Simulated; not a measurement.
**Mending a single-point calculation on TaN**

System: TaN (6 atoms in the cell, total charge −4).
Method of run 1: DFT, PBEsol, plane waves, PAW, no spin polarisation.

The structure derives from an entry of the Crystallography Open Database. Some settings of this run were made unusual or wrong on purpose. Text and figures count atoms from 1; the logs count them from 0 in places.

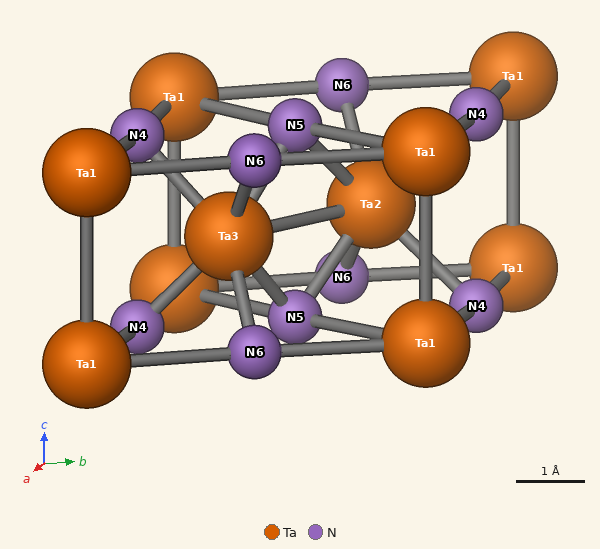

Figure 1. The structure (ball-and-stick view of the cell of the calculation, seen slightly off an axis; atoms are numbered from 1 in the order of the input).

## Input, run 1
```yaml
crystal:
  lattice:
    - [5.205089413, 0.0, 0.0]
    - [-2.6025447065, 4.5077396606, 0.0]
    - [0.0, 0.0, 2.9035873944]
  atoms:
    - { symbol: Ta, position: [0.0, 0.0, 0.0] }
    - { symbol: Ta, position: [0.3333333333, 0.6666666667, 0.5] }
    - { symbol: Ta, position: [0.6666666667, 0.3333333333, 0.5] }
    - { symbol: "N", position: [0.5116466353, 0.0232932707, 0.0] }
    - { symbol: "N", position: [0.5116466353, 0.4883533647, 0.0] }
    - { symbol: "N", position: [-0.0232932707, 0.4883533647, 0.0] }
basis:
  ecutwfc: 420
kpoints:
  mp_grid: { grid: [12, 12, 16] }
hamiltonian:
  xc: pbesol
scf:
  occupations: { method: gaussian, width: 0.15 }
  max_iter: 75
output:
  forces: true
  eigenvalues: true
  stress: true
total_charge: -4
```

Launched with:
```bash
dft run input.yaml --threads 2 --pin off --max-ram 5120MiB --backend cpu --events-out ev --progress --plain --runs-dir out
```

Hardware: 2 threads of Intel Xeon @ 2.50GHz (Skylake/Cascade Lake), 189 GiB of memory available, shared host.

## Output, shortened to warnings, some set-up lines, iterations and results (run 1)
```
Basis set: ecut = 420 eV, 1287 PW (Γ), exchange–correlation on 72×72×40 points (8 copies of the dense FFT grid, shifted against one another)
Symmetry: 12 space group operations
k-points: 171 of 2304 (time reversal used)
Initial density: superposition of atomic densities (neutral atoms scaled as one to the charged cell's electrons: chi_scale 0, normalization atom), corrected by the library's trained network
[...]
SCF iter   1: F=—  HF=-30484.649564 eV  |F-HF|=—  |Δ(HF+E_count)|=         —  Δρ=1.38e-1  dr2=3.26e1  ethr=1.77e-3  ⟨swp⟩=5.4  Hψ=24607  notcnv=0
SCF iter   2: F=—  HF=-30480.322323 eV  |F-HF|=—  |Δ(HF+E_count)|=    4.33e0  Δρ=7.75e-2  dr2=1.18e1  ethr=1.77e-3  ⟨swp⟩=3.0  Hψ=13773  notcnv=0  defer=125
SCF iter   3: F=—  HF=-30478.180211 eV  |F-HF|=—  |Δ(HF+E_count)|=    2.14e0  Δρ=1.92e-2  dr2=4.23e-1  ethr=1.77e-3  ⟨swp⟩=4.6  Hψ=17215  notcnv=0  defer=115
SCF iter   4: F=—  HF=-30478.113614 eV  |F-HF|=—  |Δ(HF+E_count)|=   6.66e-2  Δρ=5.79e-3  dr2=5.68e-2  ethr=7.29e-4  ⟨swp⟩=2.5  Hψ=8529  notcnv=0  defer=94
SCF iter   5: F=—  HF=-30478.105872 eV  |F-HF|=—  |Δ(HF+E_count)|=   7.74e-3  Δρ=2.40e-3  dr2=1.26e-2  ethr=9.79e-5  ⟨swp⟩=1.2  Hψ=5962  notcnv=0  defer=94
SCF iter   6: F=—  HF=-30478.104129 eV  |F-HF|=—  |Δ(HF+E_count)|=   1.74e-3  Δρ=6.89e-4  dr2=7.06e-4  ethr=2.17e-5  ⟨swp⟩=1.9  Hψ=6280  notcnv=0  defer=94
SCF iter   7: F=—  HF=-30478.104042 eV  |F-HF|=—  |Δ(HF+E_count)|=   8.66e-5  Δρ=1.51e-4  dr2=3.85e-5  ethr=1.22e-6  ⟨swp⟩=2.0  Hψ=7653  notcnv=0  defer=94
SCF iter   8: F=—  HF=-30478.104093 eV  |F-HF|=—  |Δ(HF+E_count)|=   5.10e-5  Δρ=2.63e-5  dr2=1.34e-6  ethr=6.63e-8  ⟨swp⟩=2.0  Hψ=7427  notcnv=0  defer=92
SCF iter   9: F=-30478.104093 eV  HF=-30478.104093 eV  |F-HF|=2.49e-8  |Δ(HF+E_count)|=   9.64e-8  Δρ=4.18e-6  dr2=2.82e-8  ethr=1.72e-10  ⟨swp⟩=8.5  Hψ=29466  notcnv=0
SCF 1 converged in 9 iterations: F = -30478.104093 eV  dr2 = 2.82e-8
SCF converged after 9 iterations
Free energy (F): -30478.104093 eV
Harris-Foulkes:  -30478.104093 eV  (|F-HF|=2.49e-8)
Internal energy: -30478.060096 eV  (E = F + TS)
E sigma→0 (E₀):  -30478.082095 eV
Entropy (-TS):   -0.043997 eV (-7.333 meV/atom)
Fermi energy:    20.982433 eV
--- Per-component energies (eV) ---
  E_band       = -138.951776
  E_kinetic    = 1614.348524
  E_local      = -2115.548740  (includes V_loc(G=0)·N_el)
  E_nonlocal   = 210.054377
  E_hartree    = 740.660932
  E_xc         = -883.602697
  E_vxc        = -909.581431  (∫ρ·V_xc dr)
  E_paw        = -25199.770686  (= ΣΔE_a)
  E_vpaw       = -419.544906  (= ΣTr[D̂ρ^β])
  E_aug_tail   = 0.000772  (compensation charges beyond the density's cutoff)
  E_ewald      = -4844.927813
  E_core_change = 0.725236  (= ΣΔE_core)
  E_smearing   = -0.043997  (= −TS)
  E_closure    = 0.000000  (closes the sum)
  E_deformation_potential = -106.086759  (in the stress; not in F)
  Σ components = -30478.104093   (vs F -30478.104093, Δ=0.00e0)
--- Forces (eV/Å), atoms counted from 1 ---
  atom   1  Ta    -0.00000000     0.00000000     0.00000000
  atom   2  Ta    -0.00000000     0.00000000     0.00000000
  atom   3  Ta     0.00000000     0.00000000     0.00000000
  atom   4  N      0.00000000    -4.05436136     0.00000000
  atom   5  N     -3.51117993     2.02718068     0.00000000
  atom   6  N      3.51117993     2.02718068     0.00000000
  max |Σ_I F_I| component: 1.33e-15 eV/Å
--- Stress (GPa, compression-positive) ---
      -33.432103       0.000000       0.000000
        0.000000     -33.432103       0.000000
        0.000000       0.000000     -22.449186
  P = ⅓ Tr σ = -29.7711 GPa (-297.711 kbar)
```

**Diagnose this run and give a change of the input that cures it.**

This input holds a deliberate fault: a charge that the system can't hold (`total_charge`). So large a charge makes the cell unphysical, and its energy depends on the uniform background. The program still converged; that alone doesn't make its numbers results for the intended system.

A run of the same system that converges differs from this input as follows (lines with − go, lines with + come):
```diff
-  max_iter: 75
-total_charge: -4
```

## Output, shortened to warnings, some set-up lines, iterations and results (run 2)
```
Basis set: ecut = 420 eV, 1287 PW (Γ), exchange–correlation on 72×72×40 points (8 copies of the dense FFT grid, shifted against one another)
Symmetry: 12 space group operations
k-points: 171 of 2304 (time reversal used)
Initial density: superposition of atomic densities (neutral atoms: chi_scale 0, normalization atom), corrected by the library's trained network
[...]
SCF iter   1: F=—  HF=-30559.561076 eV  |F-HF|=—  |Δ(HF+E_count)|=         —  Δρ=1.21e-2  dr2=1.56e-1  ethr=1.77e-3  ⟨swp⟩=4.9  Hψ=22665  notcnv=0
SCF iter   2: F=—  HF=-30559.537510 eV  |F-HF|=—  |Δ(HF+E_count)|=   2.36e-2  Δρ=4.11e-3  dr2=1.49e-2  ethr=2.89e-4  ⟨swp⟩=1.2  Hψ=7062  notcnv=0  defer=3
SCF iter   3: F=—  HF=-30559.535083 eV  |F-HF|=—  |Δ(HF+E_count)|=   2.43e-3  Δρ=1.99e-3  dr2=3.18e-3  ethr=2.76e-5  ⟨swp⟩=2.1  Hψ=6262  notcnv=0  defer=3
SCF iter   4: F=—  HF=-30559.534371 eV  |F-HF|=—  |Δ(HF+E_count)|=   7.12e-4  Δρ=5.61e-4  dr2=2.10e-4  ethr=5.89e-6  ⟨swp⟩=2.0  Hψ=7464  notcnv=0  defer=3
SCF iter   5: F=—  HF=-30559.534315 eV  |F-HF|=—  |Δ(HF+E_count)|=   5.60e-5  Δρ=1.46e-4  dr2=9.96e-6  ethr=3.89e-7  ⟨swp⟩=2.0  Hψ=7977  notcnv=0  defer=3
SCF iter   6: F=—  HF=-30559.534376 eV  |F-HF|=—  |Δ(HF+E_count)|=   6.09e-5  Δρ=2.46e-5  dr2=4.81e-7  ethr=1.85e-8  ⟨swp⟩=2.9  Hψ=9974  notcnv=0  defer=4
SCF iter   7: F=-30559.534376 eV  HF=-30559.534376 eV  |F-HF|=5.47e-9  |Δ(HF+E_count)|=   6.16e-8  Δρ=4.20e-6  dr2=1.20e-8  ethr=1.85e-10  ⟨swp⟩=9.9  Hψ=23302  notcnv=0
SCF 1 converged in 7 iterations: F = -30559.534376 eV  dr2 = 1.20e-8
SCF converged after 7 iterations
Free energy (F): -30559.534376 eV
Harris-Foulkes:  -30559.534376 eV  (|F-HF|=5.47e-9)
Internal energy: -30559.524395 eV  (E = F + TS)
E sigma→0 (E₀):  -30559.529386 eV
Entropy (-TS):   -0.009981 eV (-1.664 meV/atom)
Fermi energy:    19.331370 eV
--- Per-component energies (eV) ---
  E_band       = -226.377351
  E_kinetic    = 1498.588091
  E_local      = -2102.860374  (includes V_loc(G=0)·N_el)
  E_nonlocal   = 189.451133
  E_hartree    = 718.447710
  E_xc         = -832.682883
  E_vxc        = -843.642683  (∫ρ·V_xc dr)
  E_paw        = -25186.266230  (= ΣΔE_a)
  E_vpaw       = -404.809646  (= ΣTr[D̂ρ^β])
  E_aug_tail   = 0.000735  (compensation charges beyond the density's cutoff)
  E_ewald      = -4844.927813
  E_core_change = 0.725236  (= ΣΔE_core)
  E_smearing   = -0.009981  (= −TS)
  E_closure    = -0.000000  (closes the sum)
  Σ components = -30559.534376   (vs F -30559.534376, Δ=0.00e0)
--- Forces (eV/Å), atoms counted from 1 ---
  atom   1  Ta     0.00000000     0.00000000     0.00000000
  atom   2  Ta     0.00000000    -0.00000000     0.00000000
  atom   3  Ta     0.00000000     0.00000000     0.00000000
  atom   4  N     -0.00000000    -4.62300793     0.00000000
  atom   5  N     -4.00364231     2.31150397     0.00000000
  atom   6  N      4.00364231     2.31150397     0.00000000
  max |Σ_I F_I| component: 8.88e-16 eV/Å
--- Stress (GPa, compression-positive) ---
        2.537745       0.000000       0.000000
       -0.000000       2.537745       0.000000
        0.000000       0.000000       5.675354
  P = ⅓ Tr σ = 3.5836 GPa (35.836 kbar)
```

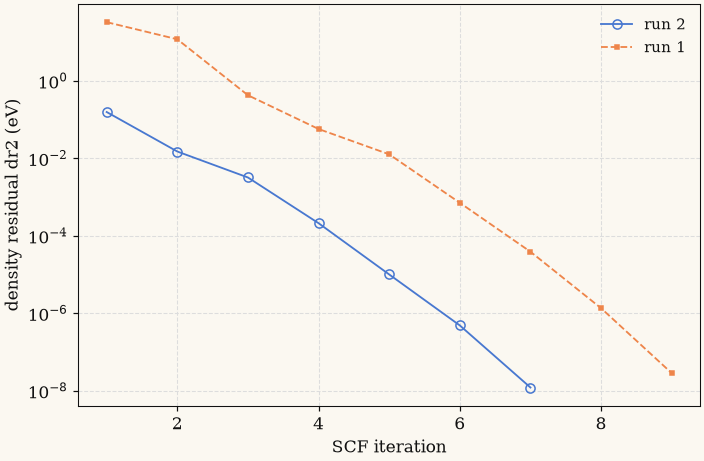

Figure 2. Convergence of the two runs: density residual dr2 against the SCF iteration. Run 2 takes 7 iterations in all, and run 1 takes 9.

## The two runs side by side

| quantity | run 1 | run 2 |
| --- | --- | --- |
| outcome | converged | converged |
| free energy per atom (eV) | −5079.6840 | −5093.2557 |
| energy per atom, smearing taken to zero (eV) | −5079.6803 | −5093.2549 |
| gap on the mesh (eV) | 0.00 | 0.00 |
| pressure (GPa) | −29.77 | 3.58 |
| largest force (eV/Å) | 4.054 | 4.623 |
| SCF iterations | 9 | 7 |
| irreducible k-points | 171 | 171 |
| plane waves at Γ | 1287 | 1287 |
| wall time (shared host) | 51 s | 28 s |

The total energies belong to different systems, so their difference says nothing on which is more stable or more accurate. The pressure goes from −29.77 to 3.58 GPa. The largest force goes from 4.054 to 4.623 eV/Å. A charged cell is computed with a uniform neutralising background, so its energy and pressure depend on the cell and aren't those of a real crystal. The SCF takes 7 iterations against 9. On the same kind of shared host run 2 took about 0.55 times as long.

Notes on run 2: Spin–orbit coupling is left out, which matters for Ta.
